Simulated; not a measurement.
# AgRh (P-6m2): a series of runs

Runs on AgRh. Level: PBE. Tasks: single point.

All numbers are computed with an electronic-structure code; they aren't measurements. Logs are shortened: lines on timing, memory, paths and dates and some standing lists are left out, and cuts for length are marked.

## 1. The structure

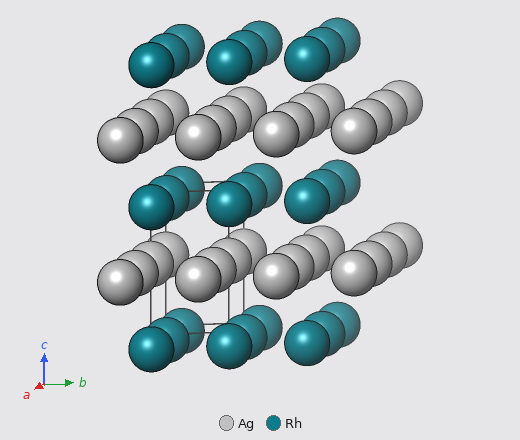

The structure, seen slightly off an axis (silver light grey, rhodium blue).

The cell comes from a database or a generator and needn't be the stable form of this composition.

## 2. Single point, PBE, 15.10 Å³/atom (volume scaled by 0.94)

input.yaml

```yaml
crystal:
  lattice:
    - [2.7208868163, 0.0, 0.0]
    - [-1.3604434081, 2.3563571037, 0.0]
    - [0.0, 0.0, 4.7104397215]
  atoms:
    - { symbol: Ag, position: [0.0, 0.0, 0.5] }
    - { symbol: Rh, position: [0.6666666667, 0.3333333333, 0.0] }
kpoints:
  mp_grid: { grid: [11, 11, 6] }
scf:
  occupations: { method: fermi_dirac, width: 0.05 }
hamiltonian:
  xc: pbe
  pseudopotentials: { kind: all_electron, lapw: { basis_error: 0.0005 } }
output:
  forces: true
  stress: true
  eigenvalues: true
```

Potentials or basis: all-electron LAPW, scalar-relativistic.

The run is started by

```bash
$ dft run input.yaml --threads 1 --pin off --max-ram 3072MiB --backend cpu --events-out ev --progress --plain --runs-dir out
```

Output:

```text
Warning: RAYON_NUM_THREADS=1 ignored (pool sized by the plan → 1); use --threads N
LAPW: plane waves up to 8.813 Å⁻¹, error target 5.0e-4 eV per atom; small_component_spin mean_spin; Rh in spheres of 1.360 Å, 27 of its electrons in bands, Dirac shells []; Ag in spheres of 1.360 Å, 29 of its electrons in bands, Dirac shells [] (how accurate: hamiltonian.pseudopotentials.lapw.basis_error, Limitations)
Engine: dft, aarch64-unknown-linux-gnu
Pseudopotentials: kind: all_electron
Pseudopotential: Ag, LAPW, valence charge 29, lapw/all_electron/scalar/gaussian/Ag, Koelling and Harmon's equation, gaussian nucleus
Pseudopotential: Rh, LAPW, valence charge 27, lapw/all_electron/scalar/gaussian/Rh, Koelling and Harmon's equation, gaussian nucleus
Functional definition: PBE
  parameter kappa = 0.804
  parameter beta = 0.06672455060314922
  exchange = pbe_x(kappa = kappa, mu = beta*pi^2/3)
  correlation = pbe_c(beta = beta)
Crystal: 2 atoms, lattice volume = 30.200 Å³
Basis set: ecut = 295.90035284514573 eV, 337 PW (Γ), exchange–correlation at level 2
Bands: 34, of which v1, the nominal top of the filled ones, is band 28 counted from 1 (27 counted from 0)
Symmetry: 12 space group operations
Space group: P-6m2 (ITA 187), of the structure as read, at distance tolerance 3.1e-5 Å
k-points: 64 of 726 (time reversal used)
Non-local potential: Ag, projectors of the file, none
Non-local potential: Rh, projectors of the file, none
Initial density: superposition of atomic densities (chi_scale 0.1, normalization cell, long waves kept (reshape's long-wave potential 0.01 eV rms))
Initial wavefunctions: plane waves of lowest kinetic energy (no species holds an atomic orbital)
Functional: x = pbe(κ = 0.804, μ = 0.2195149727645171), c = pbe(β = 0.06672455060314922)
iter 1 solved again at ethr=1.30e-3 eV; its pass at ethr=1.00e-1 eV (dr2=7.31e-1 eV) is discarded
SCF iter   1: F=—  HF=-274843.789367 eV  |F-HF|=—  |Δ(HF+E_count)|=         —  Δρ=3.54e-2  dr2=7.31e-1  ethr=1.30e-3  ⟨swp⟩=2.1  Hψ=13654  notcnv=0
preconditioner: auto → Kerker (q_TF=auto, 3.024 Å⁻¹)  [metal: Δε(μ)=0.020 eV  Ē_g=11.805 eV  σ=0.050 eV  W_gap=0.10  n_scr=22 (ndim 8)  ℏωp=30.2 eV  f_vac=0.000  D(μ)=3.67/eV (n_scr^D=42)]
iter 2 solved again at ethr=9.93e-5 eV; its pass at ethr=1.30e-3 eV (dr2=5.56e-2 eV) is discarded
SCF iter   2: F=—  HF=-274843.204163 eV  |F-HF|=—  |Δ(HF+E_count)|=   5.85e-1  Δρ=9.30e-3  dr2=5.56e-2  ethr=9.93e-5  ⟨swp⟩=2.0  Hψ=10779  notcnv=0
SCF iter   3: F=—  HF=-274843.093074 eV  |F-HF|=—  |Δ(HF+E_count)|=   1.11e-1  Δρ=1.41e-2  dr2=2.31e-1  ethr=9.93e-5  ⟨swp⟩=2.0  Hψ=6552  notcnv=0
SCF iter   4: F=—  HF=-274843.063447 eV  |F-HF|=—  |Δ(HF+E_count)|=   2.96e-2  Δρ=9.04e-3  dr2=7.04e-2  ethr=9.93e-5  ⟨swp⟩=2.0  Hψ=5851  notcnv=0
SCF iter   5: F=—  HF=-274843.047038 eV  |F-HF|=—  |Δ(HF+E_count)|=         —  Δρ=5.22e-3  dr2=3.55e-2  ethr=9.93e-5  ⟨swp⟩=2.0  Hψ=5757  notcnv=0
the basis was enlarged: its passes take 191.5 KiB over the memory plan, 1 of 1 planned eigensolver slots
SCF iter   6: F=—  HF=-274843.039855 eV  |F-HF|=—  |Δ(HF+E_count)|=   7.18e-3  Δρ=1.21e-3  dr2=3.83e-4  ethr=6.35e-5  ⟨swp⟩=2.0  Hψ=5999  notcnv=0
SCF iter   7: F=—  HF=-274843.039538 eV  |F-HF|=—  |Δ(HF+E_count)|=   3.17e-4  Δρ=3.41e-4  dr2=2.48e-5  ethr=6.84e-7  ⟨swp⟩=2.0  Hψ=6257  notcnv=0
SCF iter   8: F=—  HF=-274843.039528 eV  |F-HF|=—  |Δ(HF+E_count)|=   9.80e-6  Δρ=1.83e-4  dr2=2.16e-5  ethr=4.43e-8  ⟨swp⟩=2.0  Hψ=6258  notcnv=0
SCF iter   9: F=—  HF=-274843.039527 eV  |F-HF|=—  |Δ(HF+E_count)|=   1.64e-6  Δρ=8.20e-5  dr2=5.96e-6  ethr=3.85e-8  ⟨swp⟩=2.0  Hψ=6257  notcnv=0
SCF iter  10: F=—  HF=-274843.039525 eV  |F-HF|=—  |Δ(HF+E_count)|=   1.57e-6  Δρ=2.02e-5  dr2=2.54e-7  ethr=1.06e-8  ⟨swp⟩=2.0  Hψ=6257  notcnv=0
SCF iter  11: F=-274843.039525 eV  HF=-274843.039525 eV  |F-HF|=1.10e-8  |Δ(HF+E_count)|=   5.05e-8  Δρ=6.30e-6  dr2=1.28e-8  ethr=4.53e-10  ⟨swp⟩=2.0  Hψ=6257  notcnv=0
SCF 1 converged in 11 iterations: F = -274843.039525 eV  dr2 = 1.28e-8
SCF converged after 11 iterations
Free energy (F): -274843.039525 eV
Harris-Foulkes:  -274843.039525 eV  (|F-HF|=1.10e-8)
Internal energy: -274843.015308 eV  (E = F + TS)
E sigma→0 (E₀):  -274843.027417 eV
Entropy (-TS):   -0.024217 eV (-12.108 meV/atom)
Fermi energy:    21.394636 eV
--- Per-component energies (eV) ---
  E_band       = -6322.882646
  E_kinetic    = 286871.275730
  E_xc         = -7847.858315
  E_electrostatic = -553866.432723  (all electrons and nuclei)
  E_smearing   = -0.024217  (= −TS)
  E_closure    = 0.000000  (closes the sum)
  E_atoms      = -274833.611133  (free atoms, spherical and without spin; not in F)
  Σ components = -274843.039525   (vs F -274843.039525, Δ=0.00e0)
  Basis errors (estimates in eV, not in F): energy 1.2e-4 per atom: plane waves 9.7e-5 (5.0e-5 summed), levels above the bands 7.4e-114, relativity 3.0e-8, radial functions 2.3e-5, core shells 2.2e-7; eigenvalues (radial functions only) 4.8e-7; not estimated: angular momenta, meshes, grids; target (lapw.basis_error) 5.0e-4; muffin-tin radii Rh 1.360 Å, Ag 1.360 Å
--- Forces (eV/Å), atoms counted from 1 ---
  atom   1  Ag     0.00000000    -0.00000000     0.00000000
  atom   2  Rh     0.00000000     0.00000000     0.00000000
  max |Σ_I F_I| component: 4.63e-18 eV/Å
--- Stress (GPa, compression-positive) ---
        9.236385      -0.000000       0.000000
       -0.000000       9.236385       0.000000
        0.000000       0.000000       6.519801
  P = ⅓ Tr σ = 8.3309 GPa (83.309 kbar)
--- Band table (eV; the first three rows and the last of 64) ---
  k-point 0: bands = ["-333.5698", "-333.5698", "-333.5560", "-333.5560", "-333.5551", "-274.7246", "-274.7246", "-274.6300", "-274.6300", "-274.6087", "-70.3097", "-56.5928", "-33.7723", "-33.6647", "-33.6647", "-24.3475", "-24.2769", "-24.2769", "13.7946", "15.2912", "16.9243", "16.9243", "17.8954", "18.2165", "18.2165", "19.4514", "19.4514", "21.4324", "21.5380", "21.5380", "27.1916", "38.0241", "38.6879", "40.2110"]
  k-point 1: bands = ["-333.5698", "-333.5698", "-333.5560", "-333.5560", "-333.5551", "-274.7246", "-274.7246", "-274.6300", "-274.6300", "-274.6087", "-70.3097", "-56.5929", "-33.7719", "-33.6647", "-33.6647", "-24.3487", "-24.2769", "-24.2769", "13.9952", "15.3499", "16.9134", "16.9134", "17.8113", "18.1897", "18.1897", "19.5087", "19.5087", "20.5478", "21.5302", "21.5302", "28.4501", "37.4092", "38.9364", "39.8860"]
  k-point 2: bands = ["-333.5698", "-333.5698", "-333.5560", "-333.5560", "-333.5551", "-274.7246", "-274.7246", "-274.6300", "-274.6300", "-274.6087", "-70.3097", "-56.5929", "-33.7710", "-33.6647", "-33.6647", "-24.3510", "-24.2769", "-24.2769", "14.4670", "15.5634", "16.8933", "16.8933", "17.4994", "18.1363", "18.1363", "19.1884", "19.6268", "19.6268", "21.5090", "21.5090", "31.0307", "36.2686", "38.5104", "39.2010"]
  k-point 63: bands = ["-333.5698", "-333.5698", "-333.5560", "-333.5560", "-333.5551", "-274.7246", "-274.7246", "-274.6300", "-274.6300", "-274.6087", "-70.2791", "-56.5206", "-33.8614", "-33.8137", "-33.7362", "-24.6689", "-24.5733", "-24.2725", "16.0876", "16.4011", "16.7241", "16.7376", "17.2262", "18.7502", "19.2829", "19.8177", "20.2298", "21.4446", "26.4927", "28.0281", "28.9521", "30.1937", "30.6085", "31.6651"]
```

Run time: 77 s. Hardware: 1 thread of Arm Neoverse N1, shared host; peak memory 0.4 GiB.

Results:

* Free energy: -274843.0395 eV
* Pressure: 8.3 GPa
* Band gap on the k mesh: none (metal or under the smearing width)

## 3. Single point, PBE, 15.42 Å³/atom (volume scaled by 0.96)

input.yaml: that of step 2 with these lines changed.

```diff
@@ -2,5 +2,5 @@
   lattice:
-    - [2.7208868163, 0.0, 0.0]
-    - [-1.3604434081, 2.3563571037, 0.0]
-    - [0.0, 0.0, 4.7104397215]
+    - [2.7400486223, 0.0, 0.0]
+    - [-1.3700243112, 2.3729517146, 0.0]
+    - [0.0, 0.0, 4.7436129252]
   atoms:
```

Potentials or basis: all-electron LAPW, scalar-relativistic.

The run is started by

```bash
$ dft run input.yaml --threads 1 --pin off --max-ram 3072MiB --backend cpu --events-out ev --progress --plain --runs-dir out
```

Wall time 77 s (1 thread of Arm Neoverse N1, shared host); peak memory 0.4 GiB.

The run converged. Its results:

| Property | Result |
| --- | --- |
| Free energy | -274843.0647 eV |
| Pressure | 4.3 GPa |
| Band gap on the k mesh | none (metal or under the smearing width) |

## 4. Single point, PBE, 15.74 Å³/atom (volume scaled by 0.98)

input.yaml: that of step 3 with these lines changed.

```diff
@@ -2,5 +2,5 @@
   lattice:
-    - [2.7400486223, 0.0, 0.0]
-    - [-1.3700243112, 2.3729517146, 0.0]
-    - [0.0, 0.0, 4.7436129252]
+    - [2.7589461066, 0.0, 0.0]
+    - [-1.3794730533, 2.389317416, 0.0]
+    - [0.0, 0.0, 4.7763285309]
   atoms:
```

The run is started by

```bash
$ dft run input.yaml --threads 1 --pin off --max-ram 3072MiB --backend cpu --events-out ev --progress --plain --runs-dir out
```

It took 77 s on 1 thread of Arm Neoverse N1, shared host; peak memory 0.4 GiB.

Results (log left out):

- Free energy: -274843.0747 eV
- Pressure: 0.8 GPa
- Band gap on the k mesh: none (metal or under the smearing width)

## 5. Single point, PBE, 16.06 Å³/atom

input.yaml: that of step 4 with these lines changed.

```diff
@@ -2,5 +2,5 @@
   lattice:
-    - [2.7589461066, 0.0, 0.0]
-    - [-1.3794730533, 2.389317416, 0.0]
-    - [0.0, 0.0, 4.7763285309]
+    - [2.7775881998, 0.0, 0.0]
+    - [-1.3887940999, 2.4054619423, 0.0]
+    - [0.0, 0.0, 4.808602]
   atoms:
```

The run is started by

```bash
$ dft run input.yaml --threads 1 --pin off --max-ram 3072MiB --backend cpu --events-out ev --progress --plain --runs-dir out
```

It took 78 s on 1 thread of Arm Neoverse N1, shared host; peak memory 0.4 GiB.

Results (log left out):

```yaml
Free_energy: -274843.0714 eV
Pressure: -2.3 GPa
Band_gap_on_the_k_mesh: none (metal or under the smearing width)
```

## 6. Single point, PBE, 16.39 Å³/atom (volume scaled by 1.02)

input.yaml: that of step 5 with these lines changed.

```diff
@@ -2,5 +2,5 @@
   lattice:
-    - [2.7775881998, 0.0, 0.0]
-    - [-1.3887940999, 2.4054619423, 0.0]
-    - [0.0, 0.0, 4.808602]
+    - [2.7959833597, 0.0, 0.0]
+    - [-1.3979916799, 2.4213926181, 0.0]
+    - [0.0, 0.0, 4.8404479744]
   atoms:
```

Potentials or basis: all-electron LAPW, scalar-relativistic.

The run is started by

```bash
$ dft run input.yaml --threads 1 --pin off --max-ram 3072MiB --backend cpu --events-out ev --progress --plain --runs-dir out
```

It took 77 s on 1 thread of Arm Neoverse N1, shared host; peak memory 0.4 GiB.

Results (log left out):

- Free energy: -274843.0564 eV
- Pressure: -5.1 GPa
- Band gap on the k mesh: none (metal or under the smearing width)

## 7. Single point, PBE, 16.71 Å³/atom (volume scaled by 1.04)

input.yaml: that of step 6 with these lines changed.

```diff
@@ -2,5 +2,5 @@
   lattice:
-    - [2.7959833597, 0.0, 0.0]
-    - [-1.3979916799, 2.4213926181, 0.0]
-    - [0.0, 0.0, 4.8404479744]
+    - [2.8141396046, 0.0, 0.0]
+    - [-1.4070698023, 2.4371163874, 0.0]
+    - [0.0, 0.0, 4.8718803355]
   atoms:
```

The run is started by

```bash
$ dft run input.yaml --threads 1 --pin off --max-ram 3072MiB --backend cpu --events-out ev --progress --plain --runs-dir out
```

It took 72 s on 1 thread of Arm Neoverse N1, shared host; peak memory 0.4 GiB.

Results (log left out):

```
Free energy            : -274843.0312 eV
Pressure               : -7.4 GPa
Band gap on the k mesh : none (metal or under the smearing width)
```

## 8. Single point, PBE, 17.03 Å³/atom (volume scaled by 1.06)

input.yaml: that of step 7 with these lines changed.

```diff
@@ -2,5 +2,5 @@
   lattice:
-    - [2.8141396046, 0.0, 0.0]
-    - [-1.4070698023, 2.4371163874, 0.0]
-    - [0.0, 0.0, 4.8718803355]
+    - [2.8320645439, 0.0, 0.0]
+    - [-1.416032272, 2.4526398402, 0.0]
+    - [0.0, 0.0, 4.9029122571]
   atoms:
```

The run is started by

```bash
$ dft run input.yaml --threads 1 --pin off --max-ram 3072MiB --backend cpu --events-out ev --progress --plain --runs-dir out
```

Wall time 72 s (1 thread of Arm Neoverse N1, shared host); peak memory 0.4 GiB.

Results (log left out):

| Quantity | Value |
| --- | --- |
| Free energy | -274842.9970 eV |
| Pressure | -9.5 GPa |
| Band gap on the k mesh | none (metal or under the smearing width) |

## 9. For comparison

An earlier run on the cell as given: functional PBE; potentials or basis all-electron LAPW, scalar-relativistic; cutoff 263 eV (chosen from the basis error); basis error allowed 0.001 eV/atom; k mesh 11 × 11 × 6; occupations fermi-dirac, width 0.05 eV; no spin polarisation.

* Pressure: -2.3 GPa
* Band gap on the k mesh: none (metal or under the smearing width)
